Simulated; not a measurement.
Run report: InGaP2, band-structure calculation

The run: band-structure calculation of InGaP2 (4 atoms in the cell). Method and program: DFT, r2SCAN, plane waves, PAW, no spin polarisation.

The structure derives from a Materials Project entry. The geometry comes from this level: r2SCAN. Figures and captions count atoms from 1; the log counts them from 0 in places.

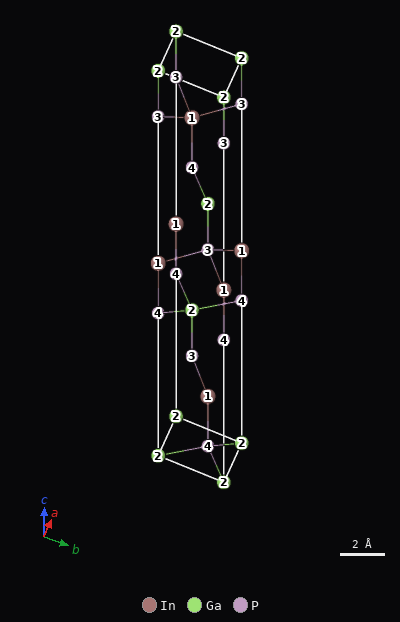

Fig. 1: The structure as given in the input (ball-and-stick view of the cell 3 times as large as that of the calculation, set on its symmetry axes, seen at an oblique angle; atoms are numbered from 1 in the order of the input). Near neighbours in the crystal (not all of them lie inside the picture): In has 4 P at 2.50 to 2.55 Å; Ga has 4 P at 2.35 to 2.43 Å; P has 1 Ga at 2.35 Å and 3 In at 2.50 Å; P has 3 Ga at 2.43 Å and 1 In at 2.55 Å.

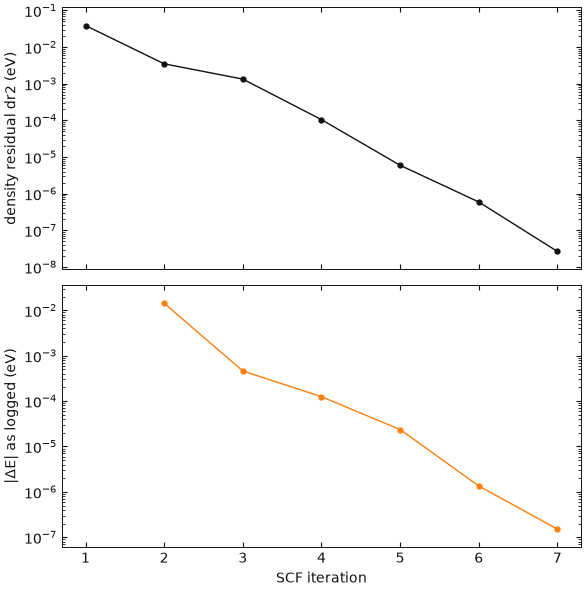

Fig. 2: Convergence of the self-consistent field: density residual dr2 and size of the energy change against the SCF iteration. The residual falls at every step.

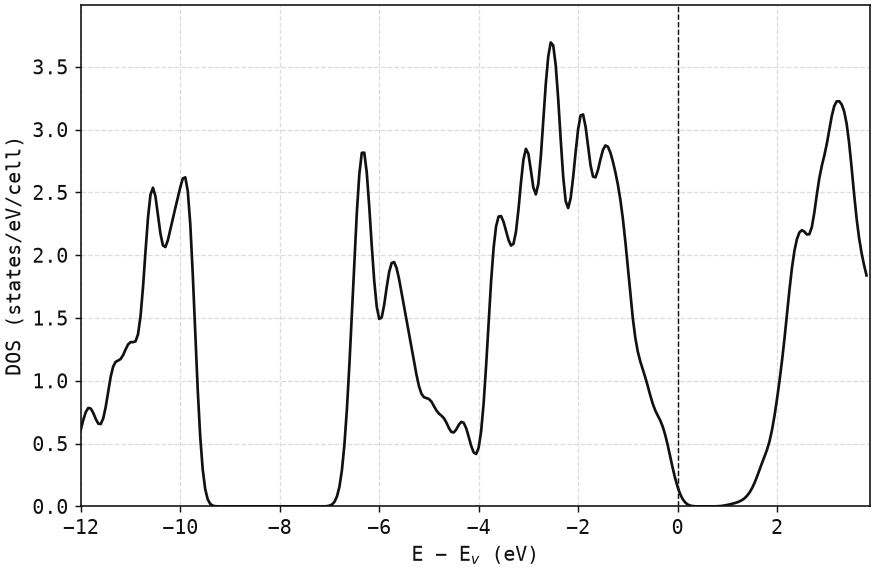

Fig. 3: Density of states (the curve is built from the levels of the k mesh with Gaussians 0.3 eV wide, which also blur the band edges), with energies from the valence-band top. There is a gap of 1.08 eV on the k-point mesh. Small ripples come from the finite k-point mesh.

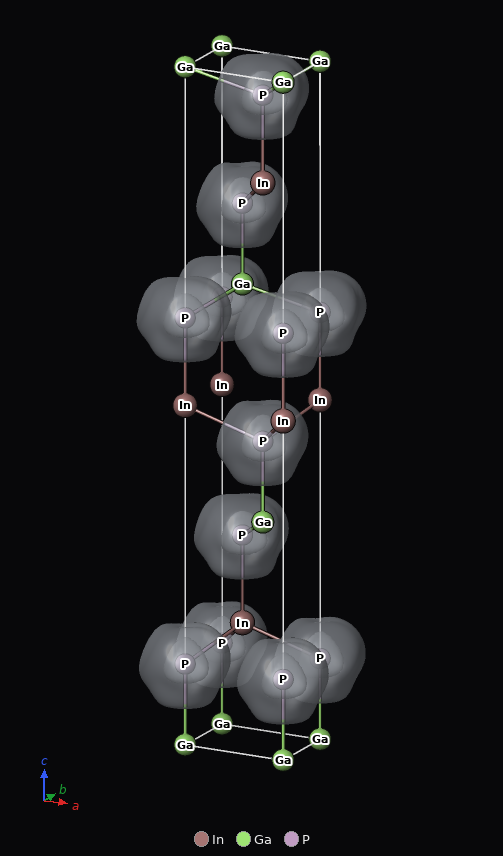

Fig. 4: Isosurface of the ELF at 0.65 (grey), seen slightly off an axis. Only the valence region is drawn (cores and ρ < 0.01 e/Å³ removed). Sticks mark near contacts. The outline is the cell set on symmetry axes. Along the contacts the grid gives the following. Ga–P (2.35 Å): the ELF is about 0.75 at the midpoint. In–P (2.50 Å): the ELF is about 0.55 at the midpoint. The fields are those of the smooth PAW valence density.

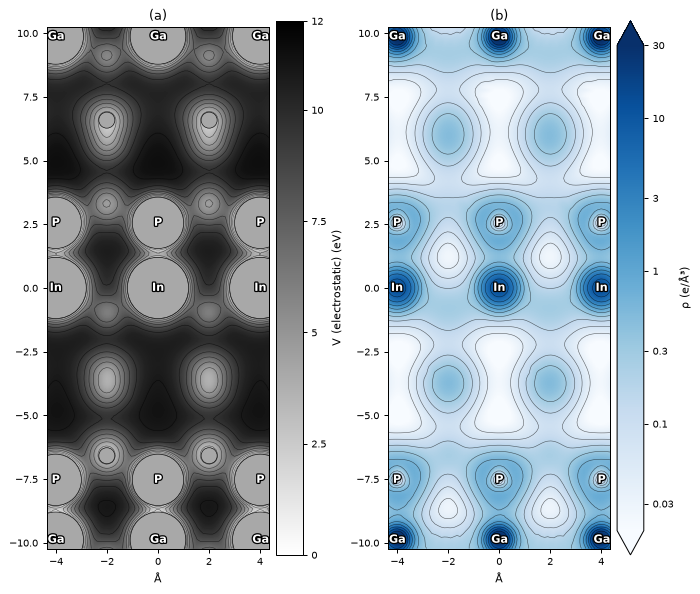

Fig. 5: (a) electrostatic potential energy of an electron; (b) valence charge density (pseudo) on the (100) plane of the conventional cell. Grey discs, where drawn, cover atomic cores. The section cuts through In, Ga and P sites. Ga–P (2.35 Å): ρ is about 0.56 e/Å³ halfway. In–P (2.55 Å): ρ is about 0.45 e/Å³ halfway. Away from the nuclei the density in this plane falls to 0.01 e/Å³ at its lowest. Outside the cores the potential energy rises away from the atoms and is highest about 2.3 Å from the nearest atoms; outside the discs it spans about 11 eV, and its zero is arbitrary.

These pictures come from the run below.

## Input file
```yaml
crystal:
  lattice:
    - [2.0074247519, 1.1589872209, 6.5848576612]
    - [-2.0074247519, 1.1589872209, 6.5848576612]
    - [0.0, -2.3179744418, 6.5848576612]
  atoms:
    - { symbol: In, position: [0.5005805724, 0.5005805724, 0.5005805724] }
    - { symbol: Ga, position: [0.00022043, 0.00022043, 0.00022043] }
    - { symbol: P, position: [0.1193221809, 0.1193221809, 0.1193221809] }
    - { symbol: P, position: [0.6298758167, 0.6298758167, 0.6298758167] }
kpoints:
  mp_grid: { grid: [8, 8, 8] }
  band_path:
    path:
      - [0.0, 0.0, 0.0]
      - [-0.5, -0.5, -0.5]
      - [-0.5, -0.1873191962, -0.8126808038]
      - [-0.1873191962, 0.1873191962, -0.5]
      - [0.0, 0.0, -0.5]
      - [0.0, 0.3436595981, -0.3436595981]
      - [-0.3436595981, 0.0, -0.6563404019]
      - [-0.5, 0.0, -0.5]
    npoints: 1
hamiltonian:
  xc: r2scan
scf:
  occupations: { method: fixed }
  n_extra_bands: 5
output:
  forces: true
  stress: true
  eigenvalues: true
  write_density: true
  write_potential: true
  elf: true
  volumetric_format: npy
```

Run as:
```bash
dft run input.yaml --threads 2 --pin off --max-ram 2211MiB --backend cpu --events-out ev --progress --plain --runs-dir out
```

## What the program printed
```
basis.fft_grid_basis auto: the FFT boxes are laid along the combinations [[1, -1, 0], [0, 1, 0], [0, -1, 1]] of the cell's own vectors, 4.015, 6.981 and 4.015 Å long. The dense box has 30×54×30 points. Along the cell's own vectors, as sized, it would have 54×54×54, 3.24 times as many. Of the 6 symmetry operations that the crystal satisfies within crystal.symmetry.tolerance (time reversal apart; of a slab, those that keep its plane) the dense box along the cell's own vectors carries 6, and the one as laid loses 4 of those. basis.fft_grid_basis: typed keeps the cell's own vectors: state it where this run's energies or levels are differenced outside the engine with another run's, or held beside a run that keeps those vectors. Those combinations have planes normal to reciprocal vector 3, as the cell's own vectors have. Each planar average written beside output.write_density, output.write_potential has a row for each plane of the box: 30. The volumetric files lie along those combinations, not along the cell's own vectors: a cube or XSF file states them, and fields.json those of NumPy files.
scf.n_extra_bands = 5 over 18 filled bands (N_el = 36.0): the run solves 23 bands
Engine: dft, aarch64-unknown-linux-gnu
Pseudopotentials: kind: paw
Pseudopotential: In, paw, valence charge 13, recommended cutoff 500 eV (meta_gga), In.paw
Pseudopotential: Ga, paw, valence charge 13, recommended cutoff 500 eV (meta_gga), Ga.paw
Pseudopotential: P, paw, valence charge 5, recommended cutoff 500 eV (meta_gga), P.paw
Functional definition: r2SCAN
  parameter k0 = 0.174
  parameter k1 = 0.065
  parameter a1 = 4.9479
  exchange = r2scan_x(k0 = k0, k1 = k1, a1 = a1)
  correlation = r2scan_c
Crystal: 4 atoms, lattice volume = 91.921 Å³
Basis set: ecut = 500 eV, 2383 PW (Γ), FFT grids on a1−a2, a2, −a2+a3, exchange–correlation on 120×216×120 points (64 copies of the dense FFT grid, shifted against one another)
Bands: 23, of which v1, the nominal top of the filled ones, is band 18 counted from 1 (17 counted from 0)
Symmetry: 6 space group operations
Space group: R3m (ITA 160), of the structure as read, at distance tolerance 4.5e-5 Å
k-points: 65 of 512 (time reversal used)
Non-local potential: In, projectors of the file, l = 0: 2, l = 1: 2, l = 2: 2, l = 3: 2
Non-local potential: Ga, projectors of the file, l = 0: 2, l = 1: 2, l = 2: 3, l = 3: 1
Non-local potential: P, projectors of the file, l = 0: 2, l = 1: 2, l = 2: 2
PAW form: soft (Blöchl's): semilocal exchange-correlation on the pseudo side does not see the compensation charge
PAW frozen core: In, regenerated for the run's functional (the file was generated under x = pbe(κ = 0.804, μ = 0.2195149727645171), c = pbe(β = 0.06672455060314922))
PAW frozen core: Ga, regenerated for the run's functional (the file was generated under x = pbe(κ = 0.804, μ = 0.2195149727645171), c = pbe(β = 0.06672455060314922))
PAW frozen core: P, regenerated for the run's functional (the file was generated under x = pbe(κ = 0.804, μ = 0.2195149727645171), c = pbe(β = 0.06672455060314922))
PAW one-centre angular grid: In, 590 points (default); XC on 289 of its mesh's 2783 points in the sphere
PAW one-centre angular grid: Ga, 590 points (default); XC on 160 Gauss nodes
PAW one-centre angular grid: P, 302 points (default); XC on 160 Gauss nodes
Initial density: superposition of atomic densities (neutral atoms: chi_scale 0, normalization atom), corrected by the library's trained network
Initial wavefunctions: pseudopotential atomic-orbital guess
Functional: x = r2scan, c = r2scan; τ floored in thin density (d = 2e-4 eV/Å³)
SCF iter   1: F=—  HF=-10922.041738 eV  |F-HF|=—  |Δ(HF+E_count)|=         —  Δρ=7.76e-3  dr2=3.88e-2  dr2_τ=1.85e-2  ethr=1.77e-3  ⟨swp⟩=5.2  Hψ=6461  notcnv=0  defer=193
preconditioner: auto → Resta (q_TF=auto, 2.334 Å⁻¹)  ε∞=3.5  [insulator: Δε(μ)=1.056 eV  Ē_g=14.710 eV  n_scr=22 (ndim 8)  ℏωp=23.2 eV  f_vac=0.017  ε∞_Penn≈3.5]
SCF iter   2: F=—  HF=-10922.056002 eV  |F-HF|=—  |Δ(HF+E_count)|=   1.43e-2  Δρ=2.33e-3  dr2=3.50e-3  dr2_τ=1.95e-4  ethr=1.08e-4  ⟨swp⟩=3.0  Hψ=3403  notcnv=0  defer=195
SCF iter   3: F=—  HF=-10922.055542 eV  |F-HF|=—  |Δ(HF+E_count)|=   4.60e-4  Δρ=1.65e-3  dr2=1.34e-3  dr2_τ=2.77e-5  ethr=9.71e-6  ⟨swp⟩=2.5  Hψ=2764  notcnv=0  defer=195
SCF iter   4: F=—  HF=-10922.055666 eV  |F-HF|=—  |Δ(HF+E_count)|=   1.25e-4  Δρ=3.55e-4  dr2=1.05e-4  dr2_τ=3.51e-6  ethr=3.71e-6  ⟨swp⟩=3.0  Hψ=2718  notcnv=0  defer=195
SCF iter   5: F=—  HF=-10922.055690 eV  |F-HF|=—  |Δ(HF+E_count)|=   2.36e-5  Δρ=7.13e-5  dr2=5.96e-6  dr2_τ=3.35e-7  ethr=2.91e-7  ⟨swp⟩=2.7  Hψ=2543  notcnv=0  defer=194
SCF iter   6: F=—  HF=-10922.055691 eV  |F-HF|=—  |Δ(HF+E_count)|=   1.35e-6  Δρ=1.79e-5  dr2=5.95e-7  dr2_τ=1.74e-8  ethr=1.65e-8  ⟨swp⟩=2.3  Hψ=2372  notcnv=0  defer=185
SCF iter   7: F=-10922.055691 eV  HF=-10922.055691 eV  |F-HF|=6.65e-9  |Δ(HF+E_count)|=   1.51e-7  Δρ=5.04e-6  dr2=2.66e-8  dr2_τ=1.95e-9  ethr=2.78e-10  ⟨swp⟩=17.9  Hψ=14177  notcnv=0
SCF 1 converged in 7 iterations: F = -10922.055691 eV  dr2 = 2.66e-8
  greatest PAW one-centre occupation: 0.994 electrons in one spin orbital (limit 2), on the Ga atom at site 1 (counted from 0), in its partial waves of l = 2
NSCF: frozen V_eff on 8 k-points
SCF converged after 7 iterations
Free energy (F): -10922.055691 eV
Harris-Foulkes:  -10922.055691 eV  (|F-HF|=6.65e-9)
Internal energy: -10922.055691 eV  (E = F + TS)
E sigma→0 (E₀):  -10922.055691 eV
Fermi energy:    6.820782 eV
--- Per-component energies (eV) ---
  E_band       = -133.930706
  E_kinetic    = 497.944600
  E_local      = -3634.266853  (includes V_loc(G=0)·N_el)
  E_nonlocal   = 862.276845
  E_hartree    = 1587.884654
  E_xc         = -379.492985
  E_vxc        = -295.380292  (∫ρ·V_xc dr)
  E_paw        = -7341.752523  (= ΣΔE_a)
  E_vpaw       = -756.484130  (= ΣTr[D̂ρ^β])
  E_aug_tail   = -0.000028  (compensation charges beyond the density's cutoff)
  E_vtau       = 16.214029  (kinetic-family band-sum trace: ∫τ·v_τ [+ j·A + Jᵃ·Aᵃ] dr)
  E_ewald      = -2514.780193
  E_core_change = 0.130792  (= ΣΔE_core)
  E_smearing   = -0.000000  (= −TS)
  E_closure    = 0.000000  (closes the sum)
  Σ components = -10922.055691   (vs F -10922.055691, Δ=0.00e0)
--- Forces (eV/Å), atoms counted from 1 ---
  atom   1  In     0.00000000     0.00000000     0.00185592
  atom   2  Ga     0.00000000     0.00000000     0.00132189
  atom   3  P     -0.00000000    -0.00000000    -0.00035971
  atom   4  P      0.00000000    -0.00000000    -0.00283186
  max |Σ_I F_I| component: 1.38e-5 eV/Å
--- Stress (GPa, compression-positive) ---
       -0.029693       0.000000       0.000000
        0.000000      -0.029693       0.000000
        0.000000       0.000000       0.030989
  P = ⅓ Tr σ = -0.0095 GPa (-0.095 kbar)
--- Band table (eV; the first three rows and the last of 65) ---
  k-point 0: bands = ["-8.4114", "-8.3389", "-8.3389", "-8.2655", "-8.2655", "-7.9804", "-7.9124", "-7.9124", "-7.7457", "-7.7457", "-5.6947", "-3.7344", "0.3840", "5.5475", "5.5475", "6.6133", "6.8208", "6.8208", "7.9052", "8.9211", "10.9094", "10.9094", "10.9908"]
  k-point 1: bands = ["-8.4101", "-8.3452", "-8.3345", "-8.2674", "-8.2648", "-7.9876", "-7.9139", "-7.9010", "-7.7523", "-7.7442", "-5.5138", "-3.6167", "0.4947", "4.4828", "5.3486", "5.5548", "6.3981", "6.4792", "8.9067", "9.6808", "10.7077", "11.4060", "11.4194"]
  k-point 2: bands = ["-8.4093", "-8.3584", "-8.3245", "-8.2718", "-8.2625", "-8.0225", "-7.8977", "-7.8760", "-7.7663", "-7.7376", "-5.0012", "-3.3209", "0.6851", "3.1149", "3.8001", "4.9494", "5.6757", "5.8302", "9.3677", "10.2170", "10.6254", "12.2119", "12.4692"]
  k-point 64: bands = ["-8.4077", "-8.3379", "-8.3379", "-8.2646", "-8.2646", "-7.9906", "-7.9142", "-7.9142", "-7.7463", "-7.7463", "-5.1071", "-4.7592", "2.7861", "3.1369", "5.7703", "5.7703", "6.4245", "6.4245", "8.3688", "9.6579", "11.4037", "11.4037", "12.0716"]
```

## Key numbers

| quantity | value |
| --- | --- |
| outcome | converged |
| space group (tolerance 0.01 Å) | R3m (160) |
| electrons treated | 36 |
| free energy | −10922.0557 eV |
| Fermi energy | 6.821 eV |
| gap on the k-point mesh | 1.08 eV |
| pressure | −0.01 GPa |
| largest force (length of the vector) | 0.003 eV/Å |
| hardware | 2 threads of Arm Neoverse N1, 90 GiB of memory available, shared host |
| wall time | 47 s (CPU time 92 s) |
| peak memory | 0.58 GiB |
